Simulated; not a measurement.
# BaTiO$_{3}$: single-point calculation (part 2 of 2)

BaTiO$_{3}$ (40 atoms in the cell); DFT PBE, scalar-relativistic, plane waves, PAW, no spin polarisation; cutoff 420 eV, 3×3×3 k-mesh, Gaussian smearing of 0.05 eV. The structure derives from an entry of the Crystallography Open Database.

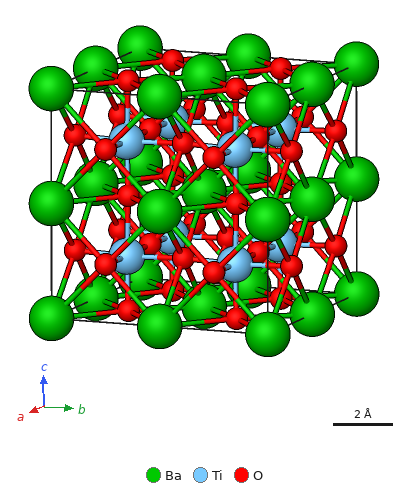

Figure 1. The input geometry (ball-and-stick view of the cell of the calculation, seen slightly off an axis). An atom can appear more than once, as a periodic image.

Log, continued
```
  k-point 1: bands = ["-45.9600", "-45.9596", "-45.9591", "-45.9591", "-45.9587", "-45.9587", "-45.9582", "-45.9578", "-22.2819", "-22.2819", "-22.2802", "-22.2802", "-22.2800", "-22.2787", "-22.2769", "-22.2759", "-22.2698", "-22.2662", "-22.2662", "-22.2634", "-22.2437", "-22.2409", "-22.2409", "-22.2384", "-22.2311", "-22.2300", "-22.2277", "-22.2272", "-22.2272", "-22.2268", "-22.2263", "-22.2263", "-14.3648", "-14.3046", "-14.2550", "-14.2550", "-14.2168", "-14.2168", "-14.1810", "-14.1476",
      "-6.6862", "-6.6455", "-6.6455", "-6.5619", "-6.3672", "-6.3672", "-6.0679", "-5.8704", "-5.8540", "-5.8524", "-5.8258", "-5.8258", "-5.8080", "-5.8080", "-5.8006", "-5.7884", "-5.7831", "-5.7659", "-5.7659", "-5.7048", "-5.7004", "-5.6990", "-5.6509", "-5.6509", "-0.1466", "-0.1409", "-0.0574", "0.1855", "0.1901", "0.4075", "0.4075", "0.4550", "0.4570", "0.4692", "0.4692", "0.4749", "0.5164", "0.5164", "0.5192", "0.5379",
      "0.5422", "0.6352", "0.6352", "0.7000", "0.7000", "0.7224", "0.7392", "0.7392", "6.0586", "6.1114", "6.2546", "6.2546", "6.3421", "6.3421", "6.5310", "6.5310", "6.5995", "6.6027", "6.7475", "6.7748", "6.9105", "6.9105", "6.9406", "7.2583", "7.2583", "7.5545", "7.5584", "7.5584", "7.5770", "7.5770", "7.5956", "7.5956", "7.6095", "7.6461", "7.7148", "7.7359", "7.7511", "7.7826", "7.7826", "7.8734",
      "7.9226", "7.9814", "7.9929", "8.0661", "8.1363", "8.1363", "8.3093", "8.3560", "8.6486", "8.6804", "8.6940", "8.6940", "8.6969", "8.7644", "8.7644", "8.8025", "8.9382", "8.9382", "8.9887", "9.1552", "9.1552", "9.2822", "9.2822", "9.3353", "9.3559", "9.3559", "9.4177", "9.4177", "9.4549", "9.5405", "9.5423", "9.5626", "9.7560", "9.7767", "9.9551", "9.9632", "10.0052", "10.0052", "10.1909", "10.2142",
      "12.7160", "12.7882", "13.0369", "13.0665", "13.1124", "13.1124", "13.7036", "13.7864", "13.7864", "13.8002", "14.0781", "14.0781", "14.1349", "14.1349", "14.1763", "14.1763", "14.2153", "14.2880", "14.3339", "14.3339", "14.4666", "14.5518", "14.5872", "14.6787", "14.7720", "14.7856"]
  k-point 2: bands = ["-45.9598", "-45.9593", "-45.9593", "-45.9589", "-45.9589", "-45.9585", "-45.9585", "-45.9580", "-22.2811", "-22.2795", "-22.2795", "-22.2782", "-22.2690", "-22.2690", "-22.2685", "-22.2660", "-22.2659", "-22.2657", "-22.2657", "-22.2626", "-22.2439", "-22.2419", "-22.2416", "-22.2415", "-22.2415", "-22.2389", "-22.2389", "-22.2387", "-22.2286", "-22.2277", "-22.2277", "-22.2268", "-14.3381", "-14.2827", "-14.2827", "-14.2394", "-14.2368", "-14.1997", "-14.1997", "-14.1652",
      "-6.5905", "-6.5905", "-6.5400", "-6.5225", "-6.4193", "-6.2405", "-6.2405", "-5.9739", "-5.8664", "-5.8440", "-5.8408", "-5.8408", "-5.8387", "-5.8004", "-5.7738", "-5.7738", "-5.7620", "-5.7501", "-5.7501", "-5.7409", "-5.7409", "-5.7161", "-5.7050", "-5.6811", "-0.1015", "0.0057", "0.1925", "0.1925", "0.2040", "0.3049", "0.3049", "0.3362", "0.3796", "0.4057", "0.4496", "0.4496", "0.4990", "0.5650", "0.5818", "0.5874",
      "0.5874", "0.5928", "0.5928", "0.6302", "0.6832", "0.6890", "0.7169", "0.7169", "6.2045", "6.2502", "6.2502", "6.3205", "6.5184", "6.6913", "6.6913", "6.7317", "6.7317", "6.8473", "6.8806", "6.9513", "6.9513", "6.9601", "6.9746", "7.1130", "7.3360", "7.3360", "7.3519", "7.3962", "7.5330", "7.5383", "7.5459", "7.5459", "7.7066", "7.7324", "7.7324", "7.7434", "7.8309", "7.8309", "7.8348", "7.8348",
      "7.8547", "7.8760", "7.9208", "7.9309", "7.9469", "8.2046", "8.2331", "8.2331", "8.2567", "8.2567", "8.4912", "8.5602", "8.6965", "8.6965", "8.7064", "8.9342", "9.0327", "9.0327", "9.0977", "9.1728", "9.1810", "9.3367", "9.3436", "9.3959", "9.3959", "9.3995", "9.4163", "9.4163", "9.4501", "9.4501", "9.6152", "9.6152", "9.6425", "9.7049", "9.7286", "9.9098", "9.9207", "9.9883", "9.9883", "10.0288",
      "13.0170", "13.0698", "13.0698", "13.0914", "13.2720", "13.4233", "13.7121", "13.7121", "13.7271", "13.8362", "13.8413", "13.8413", "13.8865", "13.8865", "14.1014", "14.1330", "14.1931", "14.2165", "14.2165", "14.3077", "14.3991", "14.3991", "14.4705", "14.5200", "15.0808", "15.1425"]
  k-point 5: bands = ["-45.9596", "-45.9591", "-45.9591", "-45.9591", "-45.9587", "-45.9587", "-45.9587", "-45.9582", "-22.2686", "-22.2686", "-22.2682", "-22.2682", "-22.2681", "-22.2678", "-22.2674", "-22.2666", "-22.2653", "-22.2647", "-22.2647", "-22.2615", "-22.2444", "-22.2434", "-22.2428", "-22.2428", "-22.2422", "-22.2395", "-22.2395", "-22.2395", "-22.2393", "-22.2387", "-22.2387", "-22.2385", "-14.3128", "-14.2630", "-14.2624", "-14.2624", "-14.2213", "-14.2207", "-14.2207", "-14.1838",
      "-6.4954", "-6.4866", "-6.4866", "-6.4864", "-6.3056", "-6.3056", "-6.3048", "-6.0727", "-5.8518", "-5.8502", "-5.8187", "-5.8187", "-5.8171", "-5.8112", "-5.8112", "-5.8064", "-5.7687", "-5.7687", "-5.7665", "-5.7559", "-5.7543", "-5.7543", "-5.7458", "-5.7397", "0.0161", "0.0167", "0.2512", "0.2512", "0.2557", "0.2775", "0.2842", "0.2842", "0.3539", "0.3556", "0.3556", "0.3905", "0.3906", "0.4230", "0.4230", "0.4233",
      "0.4495", "0.7103", "0.7218", "0.7218", "0.7832", "0.7966", "0.8094", "0.8094", "6.3870", "6.4553", "6.4553", "6.5142", "6.6324", "6.6324", "6.6680", "6.7865", "6.7865", "6.9218", "6.9619", "6.9654", "7.0188", "7.1409", "7.1980", "7.1980", "7.2037", "7.2037", "7.2746", "7.4133", "7.5686", "7.5686", "7.5691", "7.5905", "7.6620", "7.6620", "7.6879", "7.7011", "7.7475", "7.7622", "7.7622", "7.8567",
      "7.8597", "7.9054", "7.9054", "7.9212", "7.9969", "7.9969", "7.9991", "8.1912", "8.2089", "8.2089", "8.2121", "8.2261", "8.4348", "8.4680", "8.4680", "8.6483", "9.2308", "9.2889", "9.2889", "9.2893", "9.2949", "9.3291", "9.3291", "9.4115", "9.4576", "9.4576", "9.5104", "9.5104", "9.5136", "9.5296", "9.5836", "9.5836", "9.6408", "9.7079", "9.7198", "9.7525", "9.8764", "9.8862", "9.8862", "9.9121",
      "13.0944", "13.2513", "13.2513", "13.3155", "13.3452", "13.3918", "13.7793", "13.7793", "13.8248", "13.8248", "13.8519", "13.8638", "13.9141", "13.9141", "13.9181", "13.9526", "13.9526", "13.9648", "14.1283", "14.1519", "14.1663", "14.1663", "14.3090", "14.3230", "15.6954", "15.7395"]
```

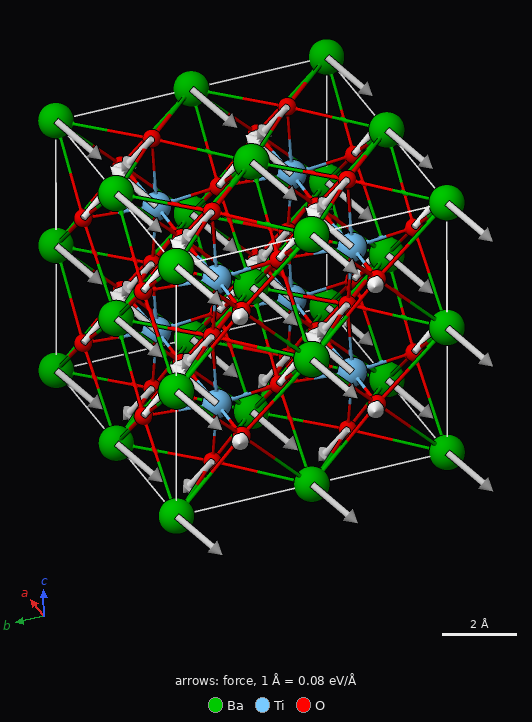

Figure 2. Forces on the atoms as white arrows (ball-and-stick view of the cell of the calculation, seen at an oblique angle). The largest act on all 8 Ti atoms (0.14 eV/Å); all 8 Ba atoms (0.14 eV/Å); all 24 O atoms (0.12 eV/Å). Atoms are counted from 1 in the order of the input and aren't labelled in the picture. The geometry is not a stationary point of this energy.

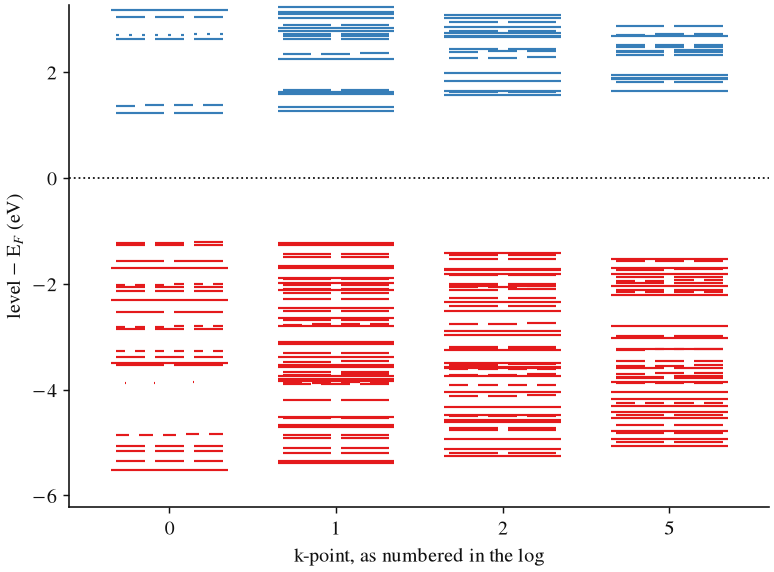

Figure 3. Kohn–Sham levels near the Fermi level (dotted) at the few k-points that the log prints; levels within 0.02 eV of each other stand side by side. Among these points the highest filled and lowest empty levels are 2.44 eV apart, which is the gap on the mesh.

This output came from the following input.

Input file
```yaml
crystal:
  lattice:
    - [5.654733, 3.264762, 4.636787]
    - [-5.654733, 3.264762, 4.636787]
    - [0.0, -6.529523, 4.636787]
  atoms:
    - { symbol: Ba, position: [0.0, 0.0, 0.0] }
    - { symbol: Ba, position: [0.0, 0.0, 0.5] }
    - { symbol: Ba, position: [0.0, 0.5, 0.0] }
    - { symbol: Ba, position: [0.0, 0.5, 0.5] }
    - { symbol: Ba, position: [0.5, 0.0, 0.0] }
    - { symbol: Ba, position: [0.5, 0.0, 0.5] }
    - { symbol: Ba, position: [0.5, 0.5, 0.0] }
    - { symbol: Ba, position: [0.5, 0.5, 0.5] }
    - { symbol: Ti, position: [0.24225, 0.24225, 0.24225] }
    - { symbol: Ti, position: [0.24225, 0.24225, 0.74225] }
    - { symbol: Ti, position: [0.24225, 0.74225, 0.24225] }
    - { symbol: Ti, position: [0.24225, 0.74225, 0.74225] }
    - { symbol: Ti, position: [0.74225, 0.24225, 0.24225] }
    - { symbol: Ti, position: [0.74225, 0.24225, 0.74225] }
    - { symbol: Ti, position: [0.74225, 0.74225, 0.24225] }
    - { symbol: Ti, position: [0.74225, 0.74225, 0.74225] }
    - { symbol: O, position: [0.2543, 0.2543, 0.00875] }
    - { symbol: O, position: [0.2543, 0.2543, 0.50875] }
    - { symbol: O, position: [0.2543, 0.7543, 0.00875] }
    - { symbol: O, position: [0.2543, 0.7543, 0.50875] }
    - { symbol: O, position: [0.7543, 0.2543, 0.00875] }
    - { symbol: O, position: [0.7543, 0.2543, 0.50875] }
    - { symbol: O, position: [0.7543, 0.7543, 0.00875] }
    - { symbol: O, position: [0.7543, 0.7543, 0.50875] }
    - { symbol: O, position: [0.00875, 0.2543, 0.2543] }
    - { symbol: O, position: [0.00875, 0.2543, 0.7543] }
    - { symbol: O, position: [0.00875, 0.7543, 0.2543] }
    - { symbol: O, position: [0.00875, 0.7543, 0.7543] }
    - { symbol: O, position: [0.50875, 0.2543, 0.2543] }
    - { symbol: O, position: [0.50875, 0.2543, 0.7543] }
    - { symbol: O, position: [0.50875, 0.7543, 0.2543] }
    - { symbol: O, position: [0.50875, 0.7543, 0.7543] }
    - { symbol: O, position: [0.2543, 0.00875, 0.2543] }
    - { symbol: O, position: [0.2543, 0.00875, 0.7543] }
    - { symbol: O, position: [0.2543, 0.50875, 0.2543] }
    - { symbol: O, position: [0.2543, 0.50875, 0.7543] }
    - { symbol: O, position: [0.7543, 0.00875, 0.2543] }
    - { symbol: O, position: [0.7543, 0.00875, 0.7543] }
    - { symbol: O, position: [0.7543, 0.50875, 0.2543] }
    - { symbol: O, position: [0.7543, 0.50875, 0.7543] }
basis:
  ecutwfc: 420
  fft_grid_basis: typed
kpoints:
  mp_grid: { grid: [3, 3, 3] }
hamiltonian:
  xc: pbe
  pseudopotentials: { kind: paw }
scf:
  occupations: { method: gaussian, width: 0.05 }
output:
  forces: true
  stress: false
  eigenvalues: true
  bader: false
  write_density: true
  volumetric_format: npy
```

Launch command:
```bash
dft run input.yaml --threads 4 --pin off --max-ram 10240MiB --backend cpu --events-out ev --progress --plain --runs-dir out
```

Summary

| quantity | value |
| --- | --- |
| outcome | converged |
| space group (tolerance 0.01 Å) | R3m (160) |
| electrons treated | 320 |
| free energy | −81276.7408 eV |
| Fermi energy | 11.451 eV |
| gap on the k-point mesh | 2.44 eV |
| largest force (length of the vector) | 0.137 eV/Å |
| hardware | 4 threads of Arm Neoverse V2, 24 GiB of memory available, shared host |
| wall time | 20 s (CPU time 78 s) |
| peak memory | 2.2 GiB |
